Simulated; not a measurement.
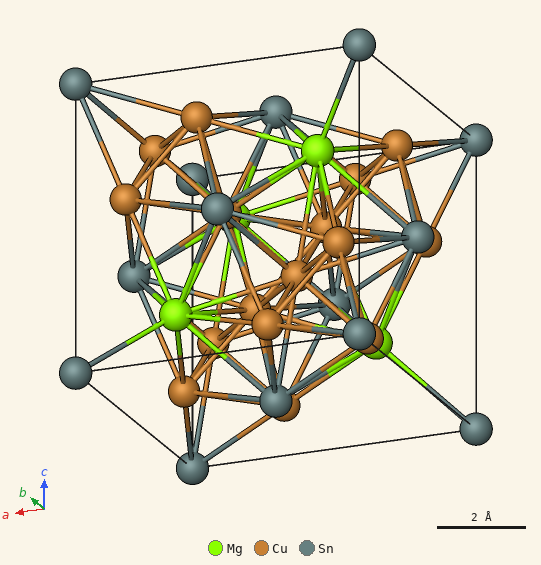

Drawn in the ball-and-stick manner and seen from a general direction. Thin lines show the conventional unit cell, with boundary atoms drawn in all their periodic places.

The composition is MgCu4Sn.

### Describe the environment of the Cu atoms.

Each Cu has six Cu, three Mg and three Sn (about 2.5 Å to Cu, 2.9 Å to Mg, 2.9 Å to Sn).

### What kind of network do the bonds form?

The bonds build a three-dimensional framework.

Its origin is a structure as deposited in the Crystallography Open Database. Earlier steps of the study may have refined or changed the cell and positions. It went into a calculation with the program.

Time and hardware: a run of the PBE single point behind this (6 atoms in its input) took 3.9 s (wall time) on one thread of Arm Neoverse V2. The host was shared, and the program was a development build.
